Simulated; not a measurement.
A series of calculations on Te$_{47}$Mo$_{24}$Br

Part 1: Relaxation

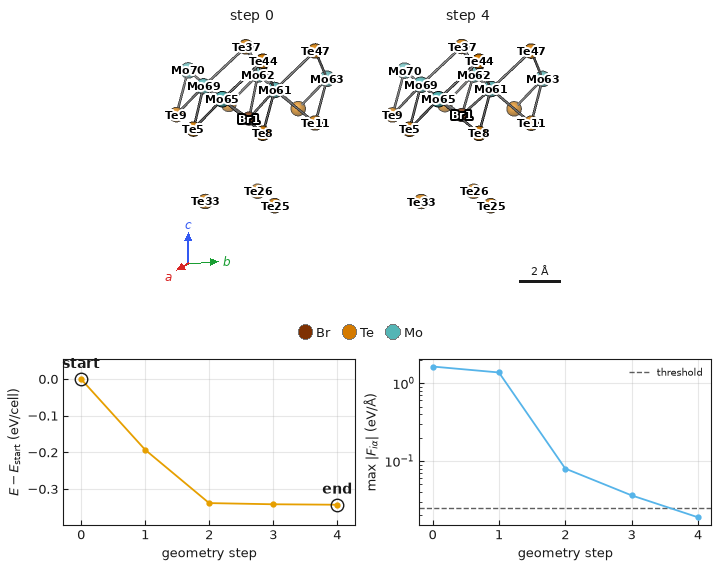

First and last geometry of a relaxation of a defect cell of composition Te47Mo24Br, with the history of the run. The picture is a ball-and-stick view of the atoms within 5.0 Å of the atom that moves most (axes of the cell of the calculation (origin shifted)), seen slightly off an axis.

Case: Br on a Te site (f), charge +0, atoms relaxed at the host's cell.

Level of theory: DFT PBE, scalar-relativistic, plane waves, PAW. Settings: plane-wave cutoff 420 eV; k-point mesh 2 × 2 × 2; occupations gaussian; smearing width 0.01 eV; collinear spin; atoms relaxed in a fixed cell; force threshold 0.025 eV/Å; at most 45 steps.

### What do the curves and the structures tell?

It converged. The atom that moves furthest is the Br atom (0.24 Å along [−2 −3 2]). By element the largest moves are Br 0.24 Å, Mo 0.14 Å, Te 0.03 Å. The cell doesn't change. Some distances before and after: Br–Mo 2.821 → 2.625 Å, Mo–Te 2.592 → 2.733 Å, Br–Mo 2.727 → 2.625 Å, Mo–Te 2.848 → 2.756 Å. Bond angles that change, for instance: Mo–Br–Mo 79.6° → 86.0°, Br–Mo–Te 84.5° → 79.4°, Br–Mo–Te 137.9° → 134.5°. Over 4 geometry steps the energy falls by 0.343 eV per cell of the calculation. The largest force component goes from 1.6 to 0.019 eV/Å. The program noted that the starting moments weren't kept.

Part 2: Relaxation

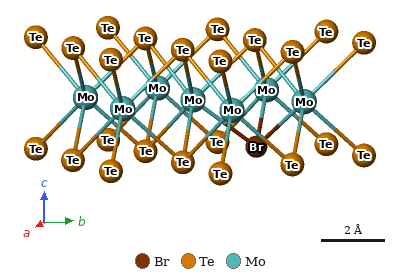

This is the input geometry for a relaxation of a defect cell of composition Te47Mo24Br (cell charge +1). The picture is a ball-and-stick view of the atoms within 5.8 Å of the atom that moves most (axes of the cell of the calculation), seen slightly off an axis.

Case: Br on a Te site (f), charge +1, atoms relaxed at the host's cell.

Theory: DFT PBE, scalar-relativistic, plane waves, PAW.

Settings: plane-wave cutoff 420 eV; k-point mesh 2 × 2 × 2; occupations gaussian; smearing width 0.01 eV; no spin polarisation; atoms relaxed in a fixed cell; force threshold 0.025 eV/Å; at most 45 steps.

```
Br Te Mo
1.0
     0.00000  -12.32064    0.00000
    10.66999    6.16032    0.00000
     0.00000    0.00000   15.33161
Br Te Mo
1 47 24
Direct
  0.67005 0.17167 0.64521
  0.33401 0.00081 0.63128
  0.50000 0.33280 0.63135
  0.16540 0.16681 0.63155
  0.83277 0.00008 0.63143
  0.66670 0.66545 0.63160
  0.33346 0.50017 0.63201
  0.99949 0.33354 0.63134
  0.50071 0.83415 0.63122
  0.16810 0.66819 0.63168
  0.83341 0.49956 0.63129
  0.00014 0.83352 0.63197
  0.83358 0.33355 0.13195
  0.50001 0.16676 0.13191
  0.66679 0.50010 0.13212
  0.33345 0.33347 0.13216
  0.00017 0.16677 0.13213
  0.83351 0.83341 0.13216
  0.50010 0.66671 0.13217
  0.16687 0.50012 0.13216
  0.66679 0.99998 0.13193
  0.33345 0.83342 0.13210
  0.00016 0.66682 0.13217
  0.16675 0.00005 0.13217
  0.83326 0.33323 0.36786
  0.50032 0.16675 0.36789
  0.66679 0.50000 0.36801
  0.33353 0.33344 0.36808
  0.00007 0.16677 0.36800
  0.83347 0.83349 0.36807
  0.50014 0.66684 0.36806
  0.16675 0.50004 0.36807
  0.66679 0.00028 0.36787
  0.33356 0.83353 0.36803
  0.00008 0.66670 0.36807
  0.16687 0.00009 0.36806
  0.66679 0.16687 0.86892
  0.33365 0.00100 0.86772
  0.49948 0.33263 0.86765
  0.16625 0.16680 0.86685
  0.83260 0.99955 0.86759
  0.66668 0.66628 0.86678
  0.33349 0.50019 0.86600
  0.99985 0.33408 0.86767
  0.50091 0.83379 0.86774
  0.16728 0.66737 0.86673
  0.83395 0.49992 0.86770
  0.00014 0.83352 0.86605
  0.66676 0.16675 0.24972
  0.33357 0.00013 0.25004
  0.50016 0.33337 0.25005
  0.16681 0.16677 0.25012
  0.83344 0.00015 0.25004
  0.66681 0.66673 0.25012
  0.33346 0.50010 0.25015
  0.00009 0.33341 0.25005
  0.50014 0.83352 0.25004
  0.16685 0.66680 0.25012
  0.83342 0.50005 0.25005
  0.00013 0.83342 0.25015
  0.83480 0.33480 0.74917
  0.50023 0.16748 0.75039
  0.66677 0.49826 0.74963
  0.33371 0.33202 0.74896
  0.99831 0.16688 0.74964
  0.83205 0.83377 0.74896
  0.50145 0.66878 0.74894
  0.16500 0.49967 0.74896
  0.66403 0.99601 0.74831
  0.33546 0.83555 0.74964
  0.99950 0.66499 0.74896
  0.16859 0.00159 0.74896
```

> Where does the relaxation end?

Mo69 moves most: 0.068 Å roughly along [1 2 1]. Largest moves by element: Mo 0.068 Å, Br 0.054 Å, Te 0.029 Å. The lattice vectors keep their values. Near-neighbour distances that change, for instance: Te9–Mo69 2.690 → 2.740 Å, Br1–Mo69 2.651 → 2.608 Å, Te37–Mo69 2.789 → 2.748 Å, Br1–Mo61 2.573 → 2.607 Å. Among the angles between lasting bonds that change: Br1–Mo69–Te41 132.1° → 135.4°, Br1–Mo69–Te37 78.1° → 80.8°, Mo61–Br1–Mo69 87.6° → 85.1°. Over 3 accepted moves (4 points after the start) the energy falls by 62.3 meV per cell of the calculation. The largest force component goes from 0.84 to 0.014 eV/Å. The line search rejected the trial step at point 1 of the run, counted from 0.

History of the run:

| step | E − E(0), meV/atom | largest force component, eV/Å | note |
| --- | --- | --- | --- |
| 0 | 0.00 | 0.8401 |  |
| 1 | 2.62 | 1.3596 | rejected |
| 2 | -0.82 | 0.0459 |  |
| 3 | -0.85 | 0.0325 |  |
| 4 | -0.87 | 0.0136 |  |

The end point in the same view:

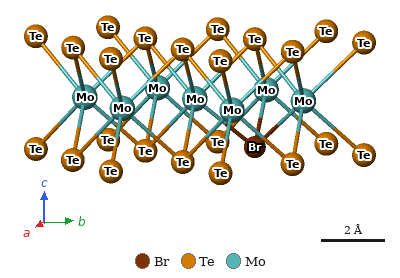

Limits of the set-up: the cell is charged, on a uniform background, and energies carry no finite-size correction.

Part 3: Defect

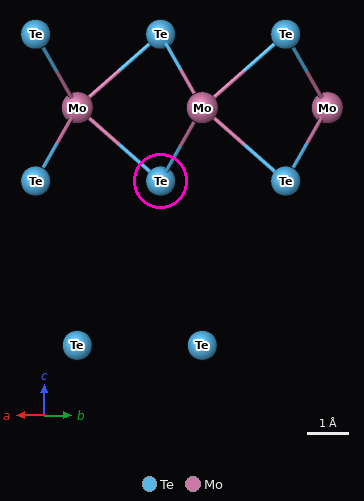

Perfect Te$_{2}$Mo. The picture is a ball-and-stick view of the atoms within 5.4 Å of one point, in a slice 4.2 Å thick across the line of sight, seen along [110].

Theory: DFT PBE, scalar-relativistic, plane waves, PAW. (plane-wave cutoff 420 eV; k-point mesh 2 × 2 × 2; occupations gaussian; smearing width 0.01 eV; no spin polarisation) The cell is small and the k-mesh coarse, so the numbers are rough. A uniform background neutralises the charged cell. The axes drawn are those of the host's conventional cell.

A tellurium atom is replaced by bromine at the ringed place, in charge state +1. The supercell has 72 sites, and the atoms are relaxed at the host's cell.

Q: Predict the relaxed surroundings of the defect.

A: In the host the Te atom has 3 Mo at 2.74 Å; the Br atom ends with 3 Mo at 2.61 Å. Of the host's atoms, a tellurium atom moves furthest from its site, by 0.05 Å. The Br atom itself moves about 0.20 Å from where it was put, the exact value depending on how a shift of the host is counted.

The relaxed defect, seen from the same direction:

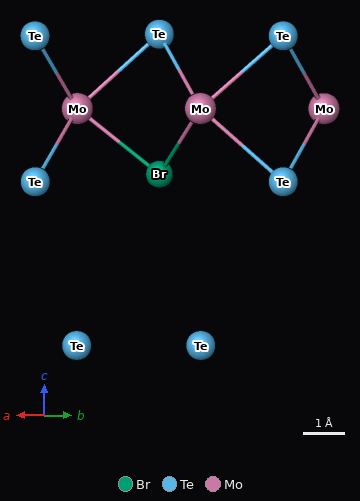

Wall time of the runs with 72 atoms in the input, where recorded: PBE single point, 87 s; PBE relaxation (2 runs), 13 to 47 min each. They ran on 8 threads of Intel Xeon Platinum 8488C (Sapphire Rapids). Launch command: `dft run input.yaml --threads 8 --pin off --max-ram 20480MiB --backend cpu --events-out ev --progress --plain --runs-dir out`. The times give a sense of scale, and aren't a controlled comparison. The machines were shared, and the program was a development build.
